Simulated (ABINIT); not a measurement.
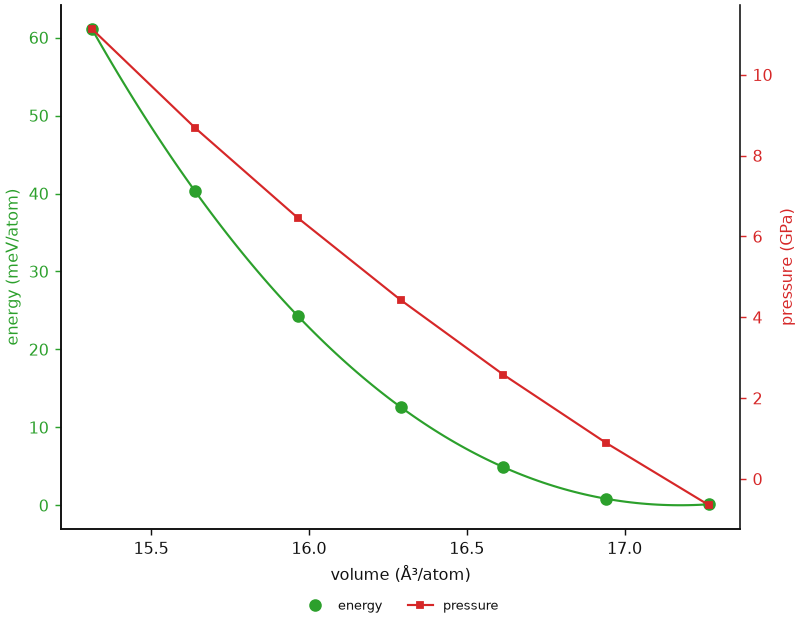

How it was computed, with ABINIT 10.8.3: plane-wave DFT, no spin polarisation; energies at scaled volumes of the given cell, shape and fractions fixed, counted from the fit's minimum, third-order Birch-Murnaghan fit. Level: HSE06.

```tsv
setting	value
k mesh	6×6×6
occupations	fixed
potentials	SG15 NC PBE v1.2
wave cutoff	598.7 eV
```

Cell as given: a = 3.585 Å, b = 3.585 Å, c = 3.585 Å, α = 60.00°, β = 60.00°, γ = 60.00°; 2 atoms.

Energy and pressure against volume for BeSe, space group F-43m (No. 216).

A third-order Birch–Murnaghan fit gives V0 = 17.18 Å³/atom, B0 = 81.8 GPa and B′ = 3.5. The energy falls from 61.09 meV/atom at volume 15.31 Å³/atom to 0.14 meV/atom at 17.27 Å³/atom. The pressure falls from 11.13 GPa at volume 15.31 Å³/atom to −0.65 GPa at 17.27 Å³/atom, and changes sign near 17.13 Å³/atom.

Caveats: libxc hse convention; pressures at fixed basis lie under the slope of the energies.

Run time: the HSE06 equation of state behind this (2 atoms in its input) took 22 min of wall time on 8 MPI ranks of Arm Neoverse V1. Command: `mpirun --bind-to none -np 8 abinit run.abi > log 2>&1`. The host was shared, so the time is rough.
